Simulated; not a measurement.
# CuCl2 (P4/mmm): reference runs

Reference runs on CuCl2: the cell as given and a disturbed copy.

All numbers are computed with an electronic-structure code; they aren't measurements. Logs are shortened: lines on timing, memory, paths and dates and some standing lists are left out, and cuts for length are marked.

## Step 1: The crystal as given

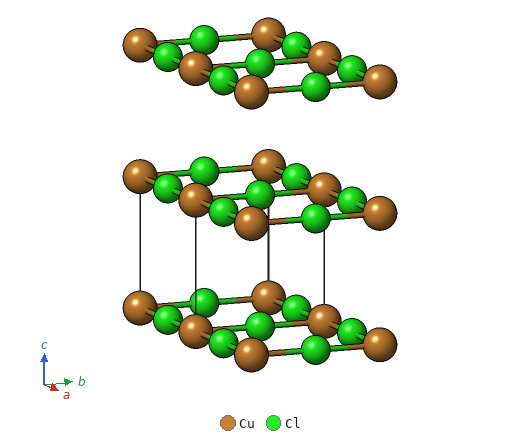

The structure, seen slightly off an axis (copper orange, chlorine green).

Measurements of this composition are mostly on another form, of space group No. 12.

## Step 2: Single point, PBE

Input file input.yaml:

```yaml
crystal:
  lattice:
    - [4.520648, 0.0, 0.0]
    - [0.0, 4.520648, 0.0]
    - [0.0, 0.0, 4.317712]
  atoms:
    - { symbol: Cu, position: [0.0, 0.0, 0.0] }
    - { symbol: Cl, position: [0.0, 0.5, 0.0] }
    - { symbol: Cl, position: [0.5, 0.0, 0.0] }
hamiltonian:
  xc: pbe
  pseudopotentials: { kind: paw }
kpoints:
  mp_grid: { grid: [6, 6, 6] }
scf:
  occupations: { method: fermi_dirac, width: 0.05 }
output:
  forces: true
  stress: true
  eigenvalues: true
```

Potentials or basis: built-in PAW.

Command:

```console
$ dft run input.yaml --threads 2 --pin off --max-ram 5120MiB --backend cpu --events-out ev --progress --plain --runs-dir out
```

The log of the run:

```text
Warning: RAYON_NUM_THREADS=2 ignored (pool sized by the plan → 2); use --threads N
Engine: dft, aarch64-unknown-linux-gnu
Pseudopotentials: kind: paw
Pseudopotential: Cu, paw, valence charge 19, recommended cutoff 420 eV (normal), Cu.paw
Pseudopotential: Cl, paw, valence charge 7, recommended cutoff 420 eV (normal), Cl.paw
Functional definition: PBE
  parameter kappa = 0.804
  parameter beta = 0.06672455060314922
  exchange = pbe_x(kappa = kappa, mu = beta*pi^2/3)
  correlation = pbe_c(beta = beta)
Crystal: 3 atoms, lattice volume = 88.238 Å³
Basis set: ecut = 420 eV, 1727 PW (Γ), exchange–correlation on 64×64×60 points (8 copies of the dense FFT grid, shifted against one another)
Bands: 21, of which v1, the nominal top of the filled ones, is band 17 counted from 1 (16 counted from 0)
Symmetry: 16 space group operations
Space group: P4/mmm (ITA 123), of the structure as read, at distance tolerance 4.5e-5 Å
k-points: 40 of 216
Non-local potential: Cu, projectors of the file, l = 0: 3, l = 1: 2, l = 2: 3, l = 3: 1
Non-local potential: Cl, projectors of the file, l = 0: 2, l = 1: 2, l = 2: 2
PAW form: soft (Blöchl's): semilocal exchange-correlation on the pseudo side does not see the compensation charge
PAW one-centre angular grid: Cu, 590 points (default); XC on 64 Gauss nodes
PAW one-centre angular grid: Cl, 110 points (default); XC on 64 Gauss nodes
Initial density: superposition of atomic densities (neutral atoms: chi_scale 0, normalization atom), corrected by the library's trained network
Initial wavefunctions: pseudopotential atomic-orbital guess
Functional: x = pbe(κ = 0.804, μ = 0.2195149727645171), c = pbe(β = 0.06672455060314922)
SCF iter   1: F=—  HF=-8785.076418 eV  |F-HF|=—  |Δ(HF+E_count)|=         —  Δρ=7.23e-3  dr2=3.49e-2  ethr=1.77e-3  ⟨swp⟩=6.0  Hψ=4289  notcnv=0
preconditioner: auto → LDOS  [metal: Δε(μ)=0.015 eV  Ē_g=10.746 eV  σ=0.050 eV  W_gap=0.07  n_scr=18 (ndim 8)  ℏωp=19.8 eV  f_vac=0.318  D(μ)=4.10/eV (n_scr^D=30)  β→1.0]
SCF iter   2: F=—  HF=-8785.071167 eV  |F-HF|=—  |Δ(HF+E_count)|=   5.25e-3  Δρ=2.18e-3  dr2=3.92e-3  ethr=1.06e-4  ⟨swp⟩=2.1  Hψ=1358  notcnv=0  defer=4
SCF iter   3: F=—  HF=-8785.073767 eV  |F-HF|=—  |Δ(HF+E_count)|=   2.60e-3  Δρ=3.96e-3  dr2=1.02e-2  ethr=1.19e-5  ⟨swp⟩=2.0  Hψ=1505  notcnv=0  defer=4  recentre
SCF iter   4: F=—  HF=-8785.072483 eV  |F-HF|=—  |Δ(HF+E_count)|=   1.28e-3  Δρ=8.83e-4  dr2=6.26e-4  ethr=1.19e-5  ⟨swp⟩=2.0  Hψ=1129  notcnv=0  defer=4
SCF iter   5: F=—  HF=-8785.073081 eV  |F-HF|=—  |Δ(HF+E_count)|=   5.98e-4  Δρ=2.96e-4  dr2=5.84e-5  ethr=1.90e-6  ⟨swp⟩=2.1  Hψ=1269  notcnv=0  defer=4
SCF iter   6: F=—  HF=-8785.073053 eV  |F-HF|=—  |Δ(HF+E_count)|=   2.82e-5  Δρ=2.27e-5  dr2=3.03e-7  ethr=1.77e-7  ⟨swp⟩=2.1  Hψ=1139  notcnv=0  defer=4
SCF iter   7: F=-8785.073053 eV  HF=-8785.073053 eV  |F-HF|=2.48e-9  |Δ(HF+E_count)|=   4.38e-7  Δρ=2.36e-6  dr2=6.91e-9  ethr=3.03e-10  ⟨swp⟩=6.3  Hψ=3850  notcnv=0
SCF 1 converged in 7 iterations: F = -8785.073053 eV  dr2 = 6.91e-9
SCF converged after 7 iterations
Free energy (F): -8785.073053 eV
Harris-Foulkes:  -8785.073053 eV  (|F-HF|=2.48e-9)
Internal energy: -8785.045052 eV  (E = F + TS)
E sigma→0 (E₀):  -8785.059052 eV
Entropy (-TS):   -0.028002 eV (-9.334 meV/atom)
Fermi energy:    1.079827 eV
--- Per-component energies (eV) ---
  E_band       = -702.501528
  E_kinetic    = 618.682849
  E_local      = -7525.002304  (includes V_loc(G=0)·N_el)
  E_nonlocal   = 452.873574
  E_hartree    = 3279.576971
  E_xc         = -300.496497
  E_vxc        = -355.120810  (∫ρ·V_xc dr)
  E_paw        = -2985.648891  (= ΣΔE_a)
  E_vpaw       = -453.091943  (= ΣTr[D̂ρ^β])
  E_aug_tail   = 0.000443  (compensation charges beyond the density's cutoff)
  E_ewald      = -2325.031195
  E_smearing   = -0.028002  (= −TS)
  E_closure    = -0.000000  (closes the sum)
  Σ components = -8785.073053   (vs F -8785.073053, Δ=0.00e0)
--- Forces (eV/Å), atoms counted from 1 ---
  atom   1  Cu    -0.00000000     0.00000000     0.00000000
  atom   2  Cl     0.00000000     0.00000000     0.00000000
  atom   3  Cl    -0.00000000     0.00000000     0.00000000
  max |Σ_I F_I| component: 4.93e-31 eV/Å
--- Stress (GPa, compression-positive) ---
        0.326644       0.000000       0.000000
        0.000000       0.326644       0.000000
        0.000000       0.000000       0.287417
  P = ⅓ Tr σ = 0.3136 GPa (3.136 kbar)
--- Band table (eV; the first three rows and the last of 40) ---
  k-point 0: bands = ["-110.6521", "-68.2254", "-68.2254", "-67.6625", "-13.5965", "-12.4688", "-2.7971", "-2.7971", "-1.0506", "-0.9462", "-0.7219", "-0.5976", "-0.5976", "-0.4644", "0.2127", "0.3494", "0.3494", "3.7691", "7.3925", "10.4848", "11.3282"]
  k-point 1: bands = ["-110.6521", "-68.2254", "-68.2254", "-67.6625", "-13.5866", "-12.4628", "-2.7832", "-2.7832", "-1.1496", "-1.0498", "-0.7213", "-0.6046", "-0.6046", "-0.4152", "0.1291", "0.3567", "0.3567", "3.9503", "7.6690", "10.1333", "11.3785"]
  k-point 2: bands = ["-110.6521", "-68.2254", "-68.2254", "-67.6625", "-13.5665", "-12.4507", "-2.7549", "-2.7549", "-1.4812", "-1.0483", "-0.7196", "-0.6188", "-0.6188", "-0.3605", "-0.0319", "0.3715", "0.3715", "4.3306", "7.9921", "9.7807", "10.8316"]
  k-point 39: bands = ["-110.6521", "-68.2254", "-68.2254", "-67.6625", "-12.8392", "-12.8392", "-4.9102", "-3.2817", "-2.7632", "-1.6208", "-1.6208", "-0.1033", "0.1456", "0.5510", "0.5510", "1.2581", "2.8884", "5.3272", "8.7260", "9.7880", "9.7880"]
```

Run time: 1.9 s. Hardware: 2 threads of Arm Neoverse V2, shared host; peak memory 0.43 GiB.

Results:

```yaml
Free_energy: -8785.0731 eV
Pressure: 0.3 GPa
Band_gap_on_the_k_mesh: none (metal or under the smearing width)
```

Caveat: this functional lacks dispersion, which binds the layers, so pressure and spacing across them come out too large; an odd number of electrons without spin polarisation forces a metal; a magnetic or distorted state may lie lower; the run has no spin polarisation, though such a crystal can be magnetic; semilocal functionals often make such compounds metallic where correlation or magnetic order opens a gap, which also shifts bond lengths. With open d or f shells a metallic result of PBE can be an artefact of self-interaction; +U or a hybrid may open a gap.

## Step 3: Single point, PBE (atoms moved at random, drawn with an rms of 0.05 Å)

Changes to input.yaml since step 2:

```diff
@@ -6,5 +6,5 @@
   atoms:
-    - { symbol: Cu, position: [0.0, 0.0, 0.0] }
-    - { symbol: Cl, position: [0.0, 0.5, 0.0] }
-    - { symbol: Cl, position: [0.5, 0.0, 0.0] }
+    - { symbol: Cu, position: [-0.00883, 0.000234, 0.010582] }
+    - { symbol: Cl, position: [0.008682, 0.500054, 2.3e-05] }
+    - { symbol: Cl, position: [0.507408, 0.00761, 0.000816] }
 hamiltonian:
```

Potentials or basis: built-in PAW.

Command:

```console
$ dft run input.yaml --threads 2 --pin off --max-ram 5120MiB --backend cpu --events-out ev --progress --plain --runs-dir out
```

The log of the run:

```text
Warning: RAYON_NUM_THREADS=2 ignored (pool sized by the plan → 2); use --threads N
[... 9 set-up lines as earlier in the session ...]
Crystal: 3 atoms, lattice volume = 88.238 Å³
Basis set: ecut = 420 eV, 1727 PW (Γ), exchange–correlation on 64×64×60 points (8 copies of the dense FFT grid, shifted against one another)
Bands: 21, of which v1, the nominal top of the filled ones, is band 17 counted from 1 (16 counted from 0)
Symmetry: 1 space group operations
Space group: P1 (ITA 1), of the structure as read, at distance tolerance 4.5e-5 Å
k-points: 112 of 216 (time reversal used)
[... 8 set-up lines as earlier in the session ...]
SCF iter   1: F=—  HF=-8785.058626 eV  |F-HF|=—  |Δ(HF+E_count)|=         —  Δρ=6.57e-3  dr2=2.83e-2  ethr=1.77e-3  ⟨swp⟩=6.1  Hψ=12085  notcnv=0
preconditioner: auto → LDOS  [metal: Δε(μ)=0.019 eV  Ē_g=10.759 eV  σ=0.050 eV  W_gap=0.09  n_scr=18 (ndim 8)  ℏωp=19.8 eV  f_vac=0.319  D(μ)=3.94/eV (n_scr^D=30)  β→1.0]
SCF iter   2: F=—  HF=-8785.054671 eV  |F-HF|=—  |Δ(HF+E_count)|=   3.95e-3  Δρ=1.92e-3  dr2=3.23e-3  ethr=8.56e-5  ⟨swp⟩=2.2  Hψ=4093  notcnv=0  defer=4
SCF iter   3: F=—  HF=-8785.056707 eV  |F-HF|=—  |Δ(HF+E_count)|=   2.04e-3  Δρ=3.76e-3  dr2=8.98e-3  ethr=9.78e-6  ⟨swp⟩=2.0  Hψ=4482  notcnv=0  defer=4  recentre
SCF iter   4: F=—  HF=-8785.055432 eV  |F-HF|=—  |Δ(HF+E_count)|=   1.27e-3  Δρ=1.02e-3  dr2=8.38e-4  ethr=9.78e-6  ⟨swp⟩=2.0  Hψ=3277  notcnv=0  defer=4
SCF iter   5: F=—  HF=-8785.055888 eV  |F-HF|=—  |Δ(HF+E_count)|=   4.56e-4  Δρ=3.43e-4  dr2=8.11e-5  ethr=2.54e-6  ⟨swp⟩=2.0  Hψ=2942  notcnv=0  defer=4
SCF iter   6: F=—  HF=-8785.055831 eV  |F-HF|=—  |Δ(HF+E_count)|=   5.79e-5  Δρ=3.77e-5  dr2=1.32e-6  ethr=2.46e-7  ⟨swp⟩=2.2  Hψ=3260  notcnv=0  defer=4
SCF iter   7: F=-8785.055831 eV  HF=-8785.055831 eV  |F-HF|=4.62e-8  |Δ(HF+E_count)|=   4.60e-7  Δρ=1.05e-5  dr2=7.79e-8  ethr=3.03e-10  ⟨swp⟩=4.0  Hψ=10637  notcnv=0
SCF 1 converged in 7 iterations: F = -8785.055831 eV  dr2 = 7.79e-8
SCF converged after 7 iterations
Free energy (F): -8785.055831 eV
Harris-Foulkes:  -8785.055831 eV  (|F-HF|=4.62e-8)
Internal energy: -8785.028541 eV  (E = F + TS)
E sigma→0 (E₀):  -8785.042186 eV
Entropy (-TS):   -0.027290 eV (-9.097 meV/atom)
Fermi energy:    1.093695 eV
--- Per-component energies (eV) ---
  E_band       = -702.654375
  E_kinetic    = 618.758544
  E_local      = -7526.192748  (includes V_loc(G=0)·N_el)
  E_nonlocal   = 452.783653
  E_hartree    = 3280.027240
  E_xc         = -300.541114
  E_vxc        = -355.179052  (∫ρ·V_xc dr)
  E_paw        = -2985.546175  (= ΣΔE_a)
  E_vpaw       = -452.901701  (= ΣTr[D̂ρ^β])
  E_aug_tail   = 0.000452  (compensation charges beyond the density's cutoff)
  E_ewald      = -2324.318394
  E_smearing   = -0.027290  (= −TS)
  E_closure    = -0.000000  (closes the sum)
  Σ components = -8785.055831   (vs F -8785.055831, Δ=0.00e0)
--- Forces (eV/Å), atoms counted from 1 ---
  atom   1  Cu     0.49770886    -0.04735242     0.03558368
  atom   2  Cl     0.08485397     0.06419666    -0.01834778
  atom   3  Cl    -0.58262358    -0.01685532    -0.01723507
  max |Σ_I F_I| component: 6.08e-5 eV/Å
--- Stress (GPa, compression-positive) ---
        0.886430      -0.027124       0.038350
       -0.027124       0.233335      -0.003975
        0.038350      -0.003975       0.289436
  P = ⅓ Tr σ = 0.4697 GPa (4.697 kbar)
--- Band table (eV; the first three rows and the last of 112) ---
  k-point 0: bands = ["-110.6605", "-68.2396", "-68.2286", "-67.6700", "-13.5986", "-12.4712", "-2.8112", "-2.7948", "-1.0902", "-0.9791", "-0.7759", "-0.6115", "-0.5973", "-0.4568", "0.2437", "0.3902", "0.4017", "3.7744", "7.3889", "10.4748", "11.3098"]
  k-point 1: bands = ["-110.6605", "-68.2396", "-68.2286", "-67.6700", "-13.5886", "-12.4652", "-2.7975", "-2.7809", "-1.1706", "-1.0892", "-0.7756", "-0.6284", "-0.6043", "-0.4115", "0.1631", "0.3974", "0.4086", "3.9559", "7.6651", "10.1270", "11.3582"]
  k-point 2: bands = ["-110.6605", "-68.2396", "-68.2286", "-67.6700", "-13.5686", "-12.4531", "-2.7696", "-2.7527", "-1.4944", "-1.0872", "-0.7752", "-0.6520", "-0.6183", "-0.3603", "0.0095", "0.4118", "0.4226", "4.3366", "7.9882", "9.7759", "10.8220"]
  k-point 111: bands = ["-110.6605", "-68.2396", "-68.2287", "-67.6700", "-12.8496", "-12.8365", "-4.9026", "-3.2788", "-2.7672", "-1.6372", "-1.6158", "-0.1105", "0.1336", "0.5411", "0.5493", "1.2575", "2.8669", "5.3298", "8.7254", "9.7827", "9.8154"]
```

Wall time 8.4 s (2 threads of Arm Neoverse V2, shared host); peak memory 0.55 GiB.

Results:

```
Free energy            : -8785.0558 eV
Pressure               : 0.5 GPa
Largest force          : 0.583 eV/Å
Band gap on the k mesh : none (metal or under the smearing width)
```

Forces on the atoms (eV/Å):
```
Cu   0.498 -0.047  0.036
Cl   0.085  0.064 -0.018
Cl  -0.583 -0.017 -0.017
```

Levels at points of the mesh, in eV from the Fermi level:
| k point | band 14 | band 15 | band 16 | band 17 | band 18 | band 19 |
| --- | --- | --- | --- | --- | --- | --- |
| (0.00, 0.00, 0.00) | -1.55 | -0.85 | -0.70 | -0.69 | 2.68 | 6.30 |
| (0.00, 0.00, -0.50) | -1.43 | -1.16 | -0.67 | -0.66 | 3.46 | 6.79 |
| (0.00, -0.50, 0.00) | -1.39 | -0.82 | -0.56 | -0.37 | 5.92 | 7.65 |
| (0.00, -0.50, -0.50) | -1.49 | -0.65 | -0.58 | -0.53 | 5.61 | 7.21 |
| (-0.50, 0.00, 0.00) | -1.45 | -0.80 | -0.54 | -0.36 | 5.90 | 7.65 |
| (-0.50, 0.00, -0.50) | -1.46 | -0.63 | -0.57 | -0.52 | 5.61 | 7.17 |
| (-0.50, -0.50, 0.00) | -0.35 | -0.34 | 0.14 | 1.76 | 6.67 | 7.72 |
| (-0.50, -0.50, -0.50) | -0.55 | -0.54 | 0.16 | 1.77 | 4.24 | 7.63 |

Caveat: an odd number of electrons without spin polarisation forces a metal; a magnetic or distorted state may lie lower; the run has no spin polarisation, though such a crystal can be magnetic; semilocal functionals often make such compounds metallic where correlation or magnetic order opens a gap, which also shifts bond lengths.
